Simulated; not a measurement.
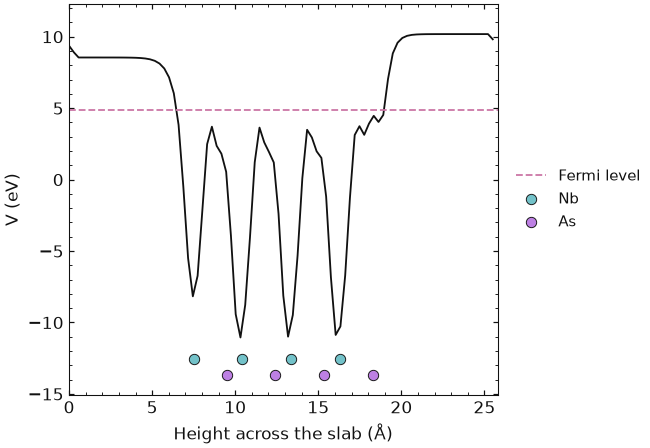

Plane-averaged electrostatic potential energy of an electron across the slab; circles at the bottom mark the heights of the atoms.

Input of the run:

```
crystal:
  lattice:
    - [3.4734820513, 0.0, 0.0]
    - [0.0, 3.4734820513, 0.0]
    - [0.0, 0.0, 25.7881656178]
  atoms:
    - { symbol: Nb, position: [0.0, 0.5, 0.2908310778] }
    - { symbol: As, position: [0.5, 0.5, 0.3674667095] }
    - { symbol: Nb, position: [0.0, 0.0, 0.4047318153] }
    - { symbol: As, position: [0.0, 0.5, 0.4813674471] }
    - { symbol: Nb, position: [0.5, 0.0, 0.5186325529] }
    - { symbol: As, position: [0.0, 0.0, 0.5952681847] }
    - { symbol: Nb, position: [0.5, 0.5, 0.6325332905] }
    - { symbol: As, position: [0.5, 0.0, 0.7091689222] }
basis:
  ecutwfc: 420
kpoints:
  mp_grid: { grid: [10, 10, 1] }
hamiltonian:
  xc: pbe
scf:
  occupations: { method: gaussian, width: 0.1 }
output:
  forces: true
  stress: true
  eigenvalues: true
  write_density: true
  write_potential: true
  elf: true
  volumetric_format: npy
efield:
  axis: 3
  dipole_correction: true
  ramp_width: 0.04
```

Command:
```bash
dft run input.yaml --threads 1 --pin off --max-ram 2560MiB --backend cpu --events-out ev --progress --plain --runs-dir out
```

What is the work function?

The work function is 5.34 eV at the right face and 3.70 eV at the left.

How thick are slab and vacuum?

The outermost atoms are 10.8 Å apart, which leaves 15.0 Å of vacuum in a cell 25.8 Å high.

The atoms aren't at rest in this cell (largest force 1.1 eV/Å), so the relaxed material can differ.

Timing: the PBE single point behind this (8 atoms in its input) took 46 s on one thread of Intel Xeon 6975P-C (Granite Rapids), with a peak memory of 0.83 GiB. The host was shared, so the time is rough. The program was a development build.
